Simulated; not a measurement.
# BN: the cost of one run

Program: an electronic-structure code. Level of theory: DFT PBE, scalar-relativistic, plane waves, PAW. These are calculated values, not measurements.

### Step 1. The starting structure

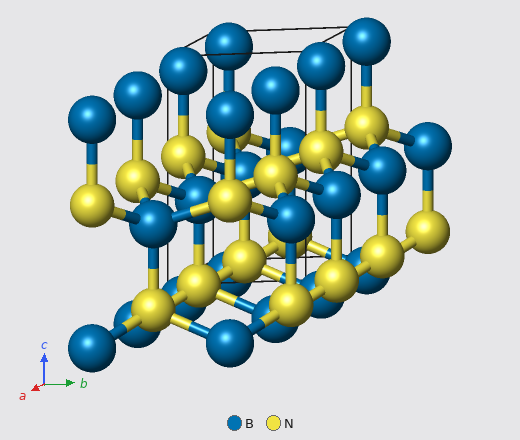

Start, viewed slightly off an axis; boron blue, nitrogen yellow. 4×2×1 cells are drawn. Atoms on the faces are drawn again on the opposite ones.

As a file:

```
CELL_PARAMETERS angstrom
2.55394 0.00000 0.00000
-1.27697 2.21178 0.00000
0.00000 0.00000 4.22685
ATOMIC_POSITIONS crystal
B 0.66667 0.33333 0.99972
B 0.33333 0.66667 0.49972
N 0.66667 0.33333 0.62528
N 0.33333 0.66667 0.12528
```

The structure comes from the Materials Project (structure only).

### Step 2. A distortion of lower symmetry

The change: strain xx, yy, zz, yz, xz, xy = +2.8, +5.0, +2.1, +2.7, -3.1, +4.0 %; atoms moved by 0.03 Å root mean square, at most 0.04 Å.

input.yaml

```yaml
crystal:
  lattice:
    - [2.6254243712, 0.1021575841, -0.0792487458]
    - [-1.2242411226, 2.270578843, 0.0993202227]
    - [-0.1311593106, 0.1140828164, 4.3173519655]
  atoms:
    - { symbol: B, position: [0.663663959, 0.3305934511, 0.9984488202] }
    - { symbol: B, position: [0.3214503174, 0.6690719762, 0.497992216] }
    - { symbol: "N", position: [0.6740384196, 0.3362676228, 0.6204568141] }
    - { symbol: "N", position: [0.3408411279, 0.6640624287, 0.1331021497] }
basis:
  ecutwfc: 420
kpoints:
  mp_grid: { grid: [12, 12, 6] }
hamiltonian:
  xc: pbe
scf:
  occupations: { method: gaussian, width: 0.02 }
output:
  forces: true
  stress: true
  eigenvalues: true
```

Run with:

```
$ dft run input.yaml --threads 1 --pin off --max-ram 1331MiB --backend cpu --events-out ev --progress --plain --runs-dir out
```

What time and memory should one allow on 1 thread of an x86-64 CPU, shared host?

About 22 s, with a peak of 0.46 GiB.
